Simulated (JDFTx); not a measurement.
**Geometry relaxation, with input and output: CsCdF₃ (part 1 of 2)**

System: CsCdF₃ (Pm-3m, 5 atoms in the cell).
Method: Kohn-Sham DFT of a periodic cell, LDA, PseudoDojo-SR-LDA-0.4.1-standard, no spin polarisation (JDFTx 1.7.0 (patched build)).

The structure derives from a Materials Project entry.

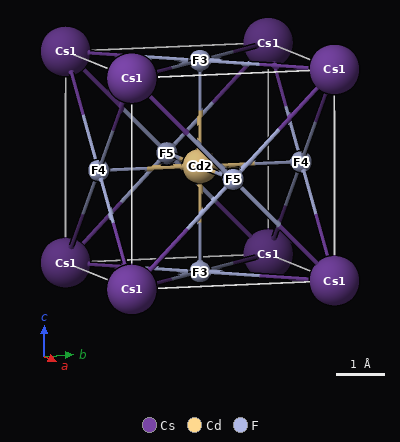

**Figure 1.** The input geometry (ball-and-stick view of the cell of the calculation, seen slightly off an axis; atoms are numbered from 1 in the order of the input).

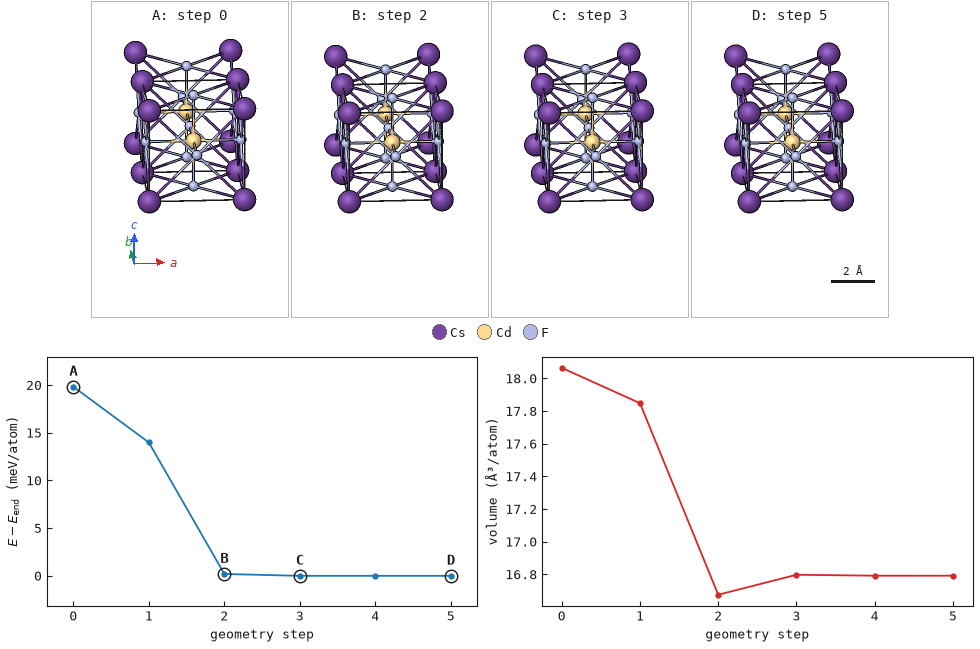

**Figure 2.** Frames of the relaxation (ball-and-stick view of the cell of the calculation, repeated 1 × 2 × 1, seen at an oblique angle) above the curves, on which the letters mark them (steps are counted from 0).

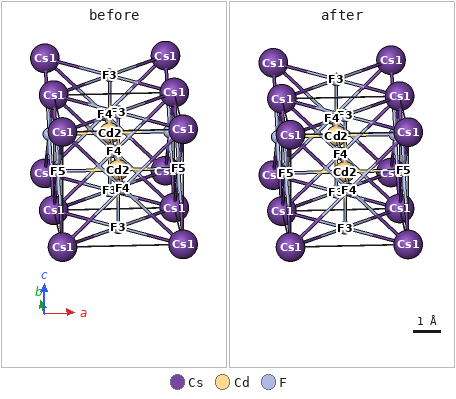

**Figure 3.** Before (left) and after (right) the relaxation, at one scale (ball-and-stick view of the cell of the calculation, repeated 1 × 2 × 1, seen at an oblique angle). No atom moves by more than 0.005 Å relative to the cell. Cell: a = b = c 4.487 → 4.379 Å (−2.4 %). Volume −7.0 %. Among the contacts that change: Cs1–F3 3.173 → 3.096 Å, Cd2–F3 2.243 → 2.189 Å. The space group stays Pm-3m (No. 221). After 5 geometry steps the energy has fallen by 19.8 meV per atom. All forces vanish by symmetry, so only the cell relaxes. (Atoms are counted from 1 in the order of the input.)

The input that produced these results follows, with the program's output.

**The input**
```
lattice \
    4.4868106800     0.0000000000     0.0000000000 \
    0.0000000000     4.4868106800     0.0000000000 \
    0.0000000000     0.0000000000     4.4868106800
latt-scale 1.889726124626 1.889726124626 1.889726124626
coords-type Lattice
ion Cs     0.0000000000     0.0000000000     0.0000000000 1
ion Cd     0.5000000000     0.5000000000     0.5000000000 1
ion F      0.5000000000     0.5000000000     0.0000000000 1
ion F      0.5000000000     0.0000000000     0.5000000000 1
ion F      0.0000000000     0.5000000000     0.5000000000 1

ion-species pseudo/Cs.upf
ion-species pseudo/Cd.upf
ion-species pseudo/F.upf
elec-cutoff 51 408
elec-ex-corr lda-PW
kpoint-folding 3 3 3
elec-smearing Fermi 0.0018374661
elec-n-bands 33
electronic-SCF nIterations 100 energyDiffThreshold 1e-09
electronic-minimize nIterations 30 energyDiffThreshold 1e-7
forces-output-coords Cartesian
lattice-minimize nIterations 40 energyDiffThreshold 1e-6

dump-name run.$VAR
dump End Ecomponents EigStats BandEigs Kpoints Forces Stress
```

Launched with:
```bash
jdftx -c 1 -i CsCdF3.in -o CsCdF3.out
```

**The program's output**
```
*************** JDFTx 1.7.0 (patched build) ***************

Input parsed successfully to the following command list (including defaults):
[... the input with its defaults ...]

---------- Setting up symmetries ----------

Found 48 point-group symmetries of the bravais lattice
Found 48 space-group symmetries with basis
Applied RMS atom displacement 0 bohrs to make symmetries exact.

---------- Initializing the Grid ----------
R =
[      8.47884            0            0  ]
[            0      8.47884            0  ]
[            0            0      8.47884  ]
unit cell volume = 609.551
G =
[   0.741043          0          0  ]
[          0   0.741043          0  ]
[          0          0   0.741043  ]
Minimum fftbox size, Smin = [  80  80  80  ]
Chosen fftbox size, S = [  80  80  80  ]

---------- Initializing tighter grid for wavefunction operations ----------
R =
[      8.47884            0            0  ]
[            0      8.47884            0  ]
[            0            0      8.47884  ]
unit cell volume = 609.551
G =
[   0.741043          0          0  ]
[          0   0.741043          0  ]
[          0          0   0.741043  ]
Minimum fftbox size, Smin = [  56  56  56  ]
Chosen fftbox size, S = [  56  56  56  ]

---------- Exchange Correlation functional ----------
Initalized Slater LDA exchange.
Initalized Perdew-Wang LDA correlation.

---------- Setting up pseudopotentials ----------
Width of ionic core gaussian charges (only for fluid interactions / plotting) set to 0

Reading pseudopotential file 'pseudo/Cs.upf':
  'Cs' pseudopotential, 'SLA  PW   NOGX NOGC' functional
  Generated using ONCVPSP code by D. R. Hamann
  9 valence electrons, 3 orbitals, 8 projectors, 1001 radial grid points, with lMax = 3
    5S    l: 0   occupation:  2.0   eigenvalue: -0.988495
    5P    l: 1   occupation:  6.0   eigenvalue: -0.500015
    6S    l: 0   occupation:  1.0   eigenvalue: -0.081769
  WARNING: large normalization error in atomic orbital 2s (integral: 0.969179).
  Core radius for overlap checks: 2.04 bohrs.

Reading pseudopotential file 'pseudo/Cd.upf':
  'Cd' pseudopotential, 'SLA  PW   NOGX NOGC' functional
  Generated using ONCVPSP code by D. R. Hamann
  20 valence electrons, 4 orbitals, 6 projectors, 1001 radial grid points, with lMax = 2
    4S    l: 0   occupation:  2.0   eigenvalue: -3.889722
    4P    l: 1   occupation:  6.0   eigenvalue: -2.461797
    4D    l: 2   occupation: 10.0   eigenvalue: -0.437264
    5S    l: 0   occupation:  2.0   eigenvalue: -0.218845
  Core radius for overlap checks: 1.32 bohrs.

Reading pseudopotential file 'pseudo/F.upf':
  'F' pseudopotential, 'SLA  PW   NOGX NOGC' functional
  Generated using ONCVPSP code by D. R. Hamann
  7 valence electrons, 2 orbitals, 5 projectors, 824 radial grid points, with lMax = 2
    2S    l: 0   occupation:  2.0   eigenvalue: -1.089583
    2P    l: 1   occupation:  5.0   eigenvalue: -0.415093
  Core radius for overlap checks: 1.56 bohrs.

Initialized 3 species with 5 total atoms.

Folded 1 k-points by 3x3x3 to 27 k-points.

---------- Setting up k-points, bands, fillings ----------
Reduced to 4 k-points under symmetry.
Computing the number of bands and number of electrons
Calculating initial fillings.
nElectrons:  50.000000   nBands: 33   nStates: 4

----- Setting up reduced wavefunction bases (one per k-point) -----
average nbasis = 10597.963 , ideal nbasis = 10603.741

---------- Setting up ewald sum ----------
Optimum gaussian width for ewald sums = 2.586733 bohr.
Real space sum over 729 unit cells with max indices [  4  4  4  ]
Reciprocal space sum over 2197 terms with max indices [  6  6  6  ]

---------- Allocating electronic variables ----------
Initializing wave functions:  linear combination of atomic orbitals
Note: number of bands (33) exceeds available atomic orbitals (27)
Cs pseudo-atom occupations:   s ( 2 1 )  p ( 6 )
Cd pseudo-atom occupations:   s ( 2 2 )  p ( 6 )  d ( 10 )
F pseudo-atom occupations:   s ( 2 )  p ( 5 )
	FillingsUpdate:  mu: +0.344399725  nElectrons: 50.000000
LCAOMinimize: Iter:   0  F: -260.6445716485712865  |grad|_K:  1.059e-02  alpha:  1.000e+00
	FillingsUpdate:  mu: +0.267833677  nElectrons: 50.000000
LCAOMinimize: Iter:   1  F: -260.7976072374180490  |grad|_K:  2.808e-03  alpha:  4.264e-01  linmin: -3.200e-01  cgtest:  8.151e-01
LCAOMinimize: Encountered beta<0, resetting CG.
[... 8 lines of inner loops ...]
LCAOMinimize: Encountered beta<0, resetting CG.
	FillingsUpdate:  mu: +0.250700379  nElectrons: 50.000000
LCAOMinimize: Iter:   6  F: -260.8063302177229730  |grad|_K:  9.243e-09  alpha:  8.358e-01  linmin:  3.141e-03  cgtest: -2.408e-02
LCAOMinimize: Converged (|Delta F|<1.000000e-06 for 2 iters).

--------- Lattice Minimization ---------

-------- Electronic minimization -----------
Will mix electronic density at each iteration.
	FillingsUpdate:  mu: +0.250700379  nElectrons: 50.000000
	FillingsUpdate:  mu: +0.240830508  nElectrons: 50.000000
SCF: Cycle:  0   F: -260.833475819904038   dF: -2.715e-02   |Residual|: 3.880e-01   |deigs|: 1.180e-01
	FillingsUpdate:  mu: +0.189700794  nElectrons: 50.000000
SCF: Cycle:  1   F: -260.964079472993433   dF: -1.306e-01   |Residual|: 6.864e-02   |deigs|: 4.564e-02
	FillingsUpdate:  mu: +0.198387975  nElectrons: 50.000000
SCF: Cycle:  2   F: -260.967468719776832   dF: -3.389e-03   |Residual|: 1.860e-02   |deigs|: 6.540e-03
	FillingsUpdate:  mu: +0.202039809  nElectrons: 50.000000
SCF: Cycle:  3   F: -260.967571649246565   dF: -1.029e-04   |Residual|: 9.509e-03   |deigs|: 1.998e-03
	FillingsUpdate:  mu: +0.201163725  nElectrons: 50.000000
SCF: Cycle:  4   F: -260.967657252855474   dF: -8.560e-05   |Residual|: 1.015e-03   |deigs|: 1.165e-03
	FillingsUpdate:  mu: +0.201433763  nElectrons: 50.000000
SCF: Cycle:  5   F: -260.967662501880113   dF: -5.249e-06   |Residual|: 7.096e-04   |deigs|: 2.964e-04
	FillingsUpdate:  mu: +0.201651457  nElectrons: 50.000000
SCF: Cycle:  6   F: -260.967665840287509   dF: -3.338e-06   |Residual|: 3.343e-04   |deigs|: 1.461e-04
	FillingsUpdate:  mu: +0.201645696  nElectrons: 50.000000
SCF: Cycle:  7   F: -260.967667808024089   dF: -1.968e-06   |Residual|: 1.328e-04   |deigs|: 4.813e-05
	FillingsUpdate:  mu: +0.201665874  nElectrons: 50.000000
SCF: Cycle:  8   F: -260.967669049671485   dF: -1.242e-06   |Residual|: 5.547e-05   |deigs|: 3.219e-05
	FillingsUpdate:  mu: +0.201663861  nElectrons: 50.000000
SCF: Cycle:  9   F: -260.967670049621574   dF: -1.000e-06   |Residual|: 3.423e-05   |deigs|: 2.561e-05
	FillingsUpdate:  mu: +0.201655911  nElectrons: 50.000000
SCF: Cycle: 10   F: -260.967670572380598   dF: -5.228e-07   |Residual|: 2.207e-05   |deigs|: 1.564e-05
	FillingsUpdate:  mu: +0.201651759  nElectrons: 50.000000
SCF: Cycle: 11   F: -260.967671066374521   dF: -4.940e-07   |Residual|: 1.308e-05   |deigs|: 1.348e-05
	FillingsUpdate:  mu: +0.201650383  nElectrons: 50.000000
SCF: Cycle: 12   F: -260.967671291105376   dF: -2.247e-07   |Residual|: 9.162e-06   |deigs|: 6.643e-06
	FillingsUpdate:  mu: +0.201650241  nElectrons: 50.000000
SCF: Cycle: 13   F: -260.967671453324670   dF: -1.622e-07   |Residual|: 4.945e-06   |deigs|: 5.312e-06
	FillingsUpdate:  mu: +0.201649506  nElectrons: 50.000000
SCF: Cycle: 14   F: -260.967671614338542   dF: -1.610e-07   |Residual|: 4.488e-06   |deigs|: 5.837e-06
	FillingsUpdate:  mu: +0.201648846  nElectrons: 50.000000
SCF: Cycle: 15   F: -260.967671695650665   dF: -8.131e-08   |Residual|: 4.305e-06   |deigs|: 3.428e-06
	FillingsUpdate:  mu: +0.201648846  nElectrons: 50.000000
SCF: Cycle: 16   F: -260.967671784162007   dF: -8.851e-08   |Residual|: 6.188e-06   |deigs|: 3.989e-06
	FillingsUpdate:  mu: +0.201649624  nElectrons: 50.000000
SCF: Cycle: 17   F: -260.967671830295558   dF: -4.613e-08   |Residual|: 9.980e-06   |deigs|: 2.571e-06
	FillingsUpdate:  mu: +0.201650119  nElectrons: 50.000000
SCF: Cycle: 18   F: -260.967671884481717   dF: -5.419e-08   |Residual|: 1.344e-05   |deigs|: 2.894e-06
	FillingsUpdate:  mu: +0.201650383  nElectrons: 50.000000
SCF: Cycle: 19   F: -260.967671912795083   dF: -2.831e-08   |Residual|: 1.478e-05   |deigs|: 1.801e-06
	FillingsUpdate:  mu: +0.201650412  nElectrons: 50.000000
SCF: Cycle: 20   F: -260.967671948630255   dF: -3.584e-08   |Residual|: 1.590e-05   |deigs|: 2.124e-06
	FillingsUpdate:  mu: +0.201649895  nElectrons: 50.000000
SCF: Cycle: 21   F: -260.967671968098273   dF: -1.947e-08   |Residual|: 1.458e-05   |deigs|: 1.505e-06
	FillingsUpdate:  mu: +0.201649959  nElectrons: 50.000000
SCF: Cycle: 22   F: -260.967671993197087   dF: -2.510e-08   |Residual|: 1.611e-05   |deigs|: 1.647e-06
	FillingsUpdate:  mu: +0.201650533  nElectrons: 50.000000
SCF: Cycle: 23   F: -260.967672006381633   dF: -1.318e-08   |Residual|: 1.880e-05   |deigs|: 1.160e-06
	FillingsUpdate:  mu: +0.201648951  nElectrons: 50.000000
SCF: Cycle: 24   F: -260.967672024745639   dF: -1.836e-08   |Residual|: 1.229e-05   |deigs|: 1.902e-06
	FillingsUpdate:  mu: +0.201647498  nElectrons: 50.000000
SCF: Cycle: 25   F: -260.967672034454779   dF: -9.709e-09   |Residual|: 6.164e-06   |deigs|: 1.463e-06
	FillingsUpdate:  mu: +0.201645615  nElectrons: 50.000000
SCF: Cycle: 26   F: -260.967672049745715   dF: -1.529e-08   |Residual|: 3.687e-06   |deigs|: 2.299e-06
	FillingsUpdate:  mu: +0.201646344  nElectrons: 50.000000
SCF: Cycle: 27   F: -260.967672056732113   dF: -6.986e-09   |Residual|: 2.189e-06   |deigs|: 9.273e-07
	FillingsUpdate:  mu: +0.201646041  nElectrons: 50.000000
SCF: Cycle: 28   F: -260.967672068115519   dF: -1.138e-08   |Residual|: 1.956e-06   |deigs|: 1.248e-06
	FillingsUpdate:  mu: +0.201645908  nElectrons: 50.000000
SCF: Cycle: 29   F: -260.967672073531958   dF: -5.416e-09   |Residual|: 2.065e-06   |deigs|: 6.171e-07
	FillingsUpdate:  mu: +0.201645638  nElectrons: 50.000000
SCF: Cycle: 30   F: -260.967672082173067   dF: -8.641e-09   |Residual|: 2.528e-06   |deigs|: 1.054e-06
	FillingsUpdate:  mu: +0.201645621  nElectrons: 50.000000
SCF: Cycle: 31   F: -260.967672086202924   dF: -4.030e-09   |Residual|: 2.533e-06   |deigs|: 4.813e-07
	FillingsUpdate:  mu: +0.201646238  nElectrons: 50.000000
SCF: Cycle: 32   F: -260.967672094070565   dF: -7.868e-09   |Residual|: 2.265e-06   |deigs|: 1.282e-06
	FillingsUpdate:  mu: +0.201646067  nElectrons: 50.000000
SCF: Cycle: 33   F: -260.967672097193940   dF: -3.123e-09   |Residual|: 1.163e-06   |deigs|: 5.000e-07
	FillingsUpdate:  mu: +0.201646101  nElectrons: 50.000000
SCF: Cycle: 34   F: -260.967672101683434   dF: -4.489e-09   |Residual|: 1.174e-06   |deigs|: 6.346e-07
	FillingsUpdate:  mu: +0.201646064  nElectrons: 50.000000
SCF: Cycle: 35   F: -260.967672105554129   dF: -3.871e-09   |Residual|: 1.168e-06   |deigs|: 5.975e-07
	FillingsUpdate:  mu: +0.201646116  nElectrons: 50.000000
SCF: Cycle: 36   F: -260.967672108830072   dF: -3.276e-09   |Residual|: 1.334e-06   |deigs|: 5.464e-07
	FillingsUpdate:  mu: +0.201646050  nElectrons: 50.000000
SCF: Cycle: 37   F: -260.967672111566799   dF: -2.737e-09   |Residual|: 9.882e-07   |deigs|: 4.936e-07
	FillingsUpdate:  mu: +0.201646088  nElectrons: 50.000000
SCF: Cycle: 38   F: -260.967672113931940   dF: -2.365e-09   |Residual|: 1.062e-06   |deigs|: 4.672e-07
	FillingsUpdate:  mu: +0.201646049  nElectrons: 50.000000
SCF: Cycle: 39   F: -260.967672115999960   dF: -2.068e-09   |Residual|: 9.314e-07   |deigs|: 4.409e-07
	FillingsUpdate:  mu: +0.201646035  nElectrons: 50.000000
SCF: Cycle: 40   F: -260.967672117722884   dF: -1.723e-09   |Residual|: 9.230e-07   |deigs|: 4.015e-07
	FillingsUpdate:  mu: +0.201646037  nElectrons: 50.000000
SCF: Cycle: 41   F: -260.967672119215820   dF: -1.493e-09   |Residual|: 1.014e-06   |deigs|: 3.726e-07
	FillingsUpdate:  mu: +0.201646030  nElectrons: 50.000000
SCF: Cycle: 42   F: -260.967672120056818   dF: -8.410e-10   |Residual|: 1.012e-06   |deigs|: 2.364e-07
	FillingsUpdate:  mu: +0.201645982  nElectrons: 50.000000
SCF: Cycle: 43   F: -260.967672121526221   dF: -1.469e-09   |Residual|: 7.406e-07   |deigs|: 4.874e-07
	FillingsUpdate:  mu: +0.201645964  nElectrons: 50.000000
SCF: Cycle: 44   F: -260.967672122191516   dF: -6.653e-10   |Residual|: 6.647e-07   |deigs|: 2.205e-07
	FillingsUpdate:  mu: +0.201645946  nElectrons: 50.000000
SCF: Cycle: 45   F: -260.967672123314230   dF: -1.123e-09   |Residual|: 6.924e-07   |deigs|: 4.041e-07
	FillingsUpdate:  mu: +0.201645901  nElectrons: 50.000000
SCF: Cycle: 46   F: -260.967672123819057   dF: -5.048e-10   |Residual|: 7.005e-07   |deigs|: 1.967e-07
	FillingsUpdate:  mu: +0.201645887  nElectrons: 50.000000
SCF: Cycle: 47   F: -260.967672124611511   dF: -7.925e-10   |Residual|: 6.597e-07   |deigs|: 3.576e-07
SCF: Converged (|Delta E|<1.000000e-09 for 2 iters).

Setting wave functions to eigenvectors of Hamiltonian
# Lattice vectors:
R =
[      8.47884            0            0  ]
[            0      8.47884            0  ]
[            0            0      8.47884  ]
unit cell volume = 609.551

# Strain tensor in Cartesian coordinates:
[            0            0            0  ]
[            0            0            0  ]
[            0            0            0  ]

# Stress tensor in Cartesian coordinates [Eh/a0^3]:
[    0.0001578            0            0  ]
[            0    0.0001578            0  ]
[            0            0    0.0001578  ]

# Ionic positions in lattice coordinates:
ion Cs   0.000000000000000   0.000000000000000   0.000000000000000 1
ion Cd   0.500000000000000   0.500000000000000   0.500000000000000 1
ion F   0.500000000000000   0.500000000000000   0.000000000000000 1
ion F   0.500000000000000   0.000000000000000   0.500000000000000 1
ion F   0.000000000000000   0.500000000000000   0.500000000000000 1

# Forces in Cartesian coordinates:
force Cs   0.000000000000000  -0.000000000000000   0.000000000000000 1
force Cd   0.000000000000000   0.000000000000000   0.000000000000000 1
force F   0.000000000000000   0.000000000000000   0.000000000000000 1
force F  -0.000000000000000   0.000000000000000   0.000000000000000 1
force F   0.000000000000000  -0.000000000000000   0.000000000000000 1

# Energy components:
   Eewald =     -149.9353900198062206
       EH =       97.6257500472396345
     Eloc =     -287.2884649276955429
      Enl =       -0.9687509416727517
      Exc =      -47.1722911685327517
 Exc_core =       11.6819503398999167
       KE =      115.0895245459561806
-------------------------------------
     Etot =     -260.9676721246115108
       TS =        0.0000000000000034
-------------------------------------
        F =     -260.9676721246115108

LatticeMinimize: Iter:   0  F: -260.967672124611511  |grad|_K:  1.965e-02

#--- Lowdin population analysis ---
# oxidation-state Cs +0.818
# oxidation-state Cd +1.538
# oxidation-state F -0.707 -0.707 -0.707

-------- Electronic minimization -----------
Will mix electronic density at each iteration.
	FillingsUpdate:  mu: +0.201645887  nElectrons: 50.000000
	FillingsUpdate:  mu: +0.203419974  nElectrons: 50.000000
SCF: Cycle:  0   F: -260.968037946797153   dF: -2.081e-05   |Residual|: 3.426e-03   |deigs|: 1.059e-04
	FillingsUpdate:  mu: +0.203822090  nElectrons: 50.000000
SCF: Cycle:  1   F: -260.968048623270818   dF: -1.068e-05   |Residual|: 4.521e-04   |deigs|: 4.549e-04
	FillingsUpdate:  mu: +0.203747381  nElectrons: 50.000000
SCF: Cycle:  2   F: -260.968048922305570   dF: -2.990e-07   |Residual|: 1.611e-04   |deigs|: 5.454e-05
	FillingsUpdate:  mu: +0.203729082  nElectrons: 50.000000
SCF: Cycle:  3   F: -260.968048953808477   dF: -3.150e-08   |Residual|: 9.089e-05   |deigs|: 1.354e-05
	FillingsUpdate:  mu: +0.203717480  nElectrons: 50.000000
SCF: Cycle:  4   F: -260.968048962540365   dF: -8.732e-09   |Residual|: 1.454e-05   |deigs|: 7.586e-06
	FillingsUpdate:  mu: +0.203715102  nElectrons: 50.000000
SCF: Cycle:  5   F: -260.968048965213598   dF: -2.673e-09   |Residual|: 8.910e-06   |deigs|: 4.111e-06
	FillingsUpdate:  mu: +0.203713480  nElectrons: 50.000000
SCF: Cycle:  6   F: -260.968048966257243   dF: -1.044e-09   |Residual|: 5.587e-06   |deigs|: 1.277e-06
	FillingsUpdate:  mu: +0.203713262  nElectrons: 50.000000
SCF: Cycle:  7   F: -260.968048966746153   dF: -4.889e-10   |Residual|: 2.527e-06   |deigs|: 1.103e-06
	FillingsUpdate:  mu: +0.203713132  nElectrons: 50.000000
SCF: Cycle:  8   F: -260.968048967138145   dF: -3.920e-10   |Residual|: 1.717e-06   |deigs|: 1.025e-06
SCF: Converged (|Delta E|<1.000000e-09 for 2 iters).

Setting wave functions to eigenvectors of Hamiltonian
LatticeMinimize: 	Wolfe criterion not satisfied: alpha: 1  (E-E0)/|gdotd0|: -0.976064  gdotd/gdotd0: 0.950618 (taking cubic step)
```
